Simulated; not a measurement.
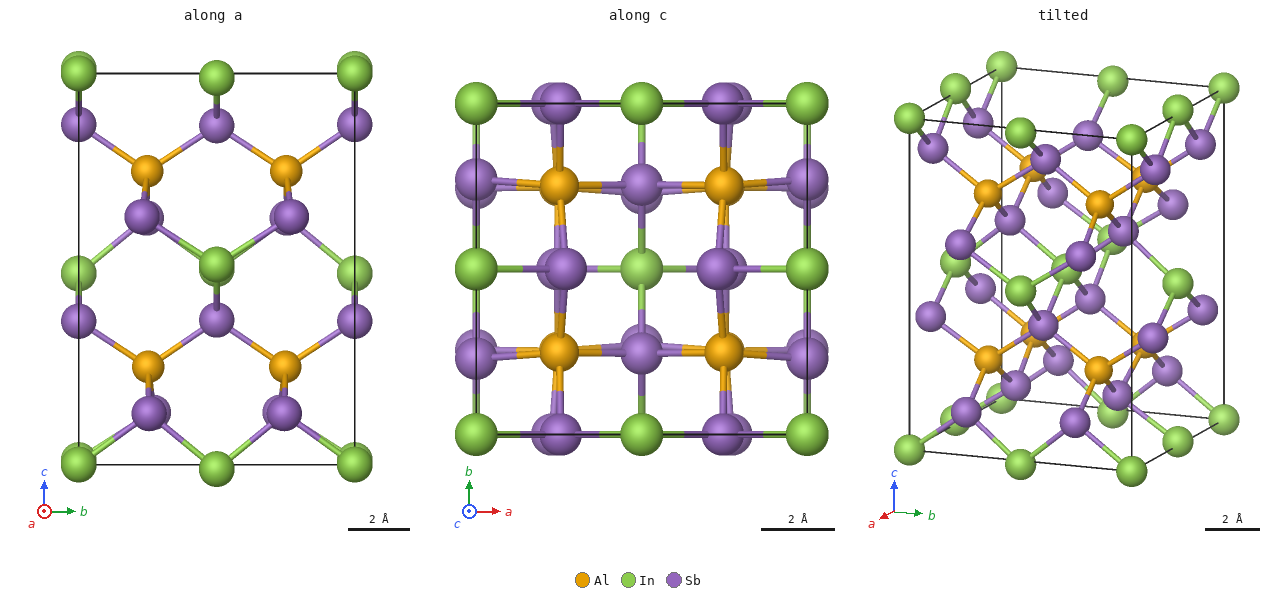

The image is a ball-and-stick drawing of a crystal, viewed along the a axis, along the c axis and slightly off an axis. The wireframe shows the conventional unit cell.

Give a description of the structure.

- Composition: Al$_{4}$In$_{3}$Sb$_{8}$.
- The symmetry is that of I-4m2 (No. 119), on a body-centred tetragonal lattice.
- With Z = 2, the cell contains 8 Al, 6 In, 16 Sb.
- Around each Al lie four Sb in a tetrahedral arrangement at about 2.7 Å. Each In atom has four Sb in a distorted tetrahedral arrangement at about 2.9 Å around it. Sb takes two kinds of site: 8i with two In and two Al in a tetrahedral arrangement (about 2.9 Å to In, 2.7 Å to Al); 8i with two Al and one In in a trigonal pyramidal arrangement (about 2.7 Å to Al, 2.9 Å to In).
- The bonds build a three-dimensional framework.

Starting structure: a structure listed in the Materials Project. Later steps of the study changed the cell or its atoms. The atoms were relaxed in a fixed cell with DFT PBE, scalar-relativistic, plane waves, PAW.

The PBE relaxation behind this (15 atoms in its input) took 87 s (wall time) on 4 threads of Arm Neoverse V2, with a peak memory of 1.7 GiB. Launch command: `dft run input.yaml --threads 4 --pin off --max-ram 9216MiB --backend cpu --events-out ev --progress --plain --runs-dir out`. The host was shared with other jobs. The program was a development build.
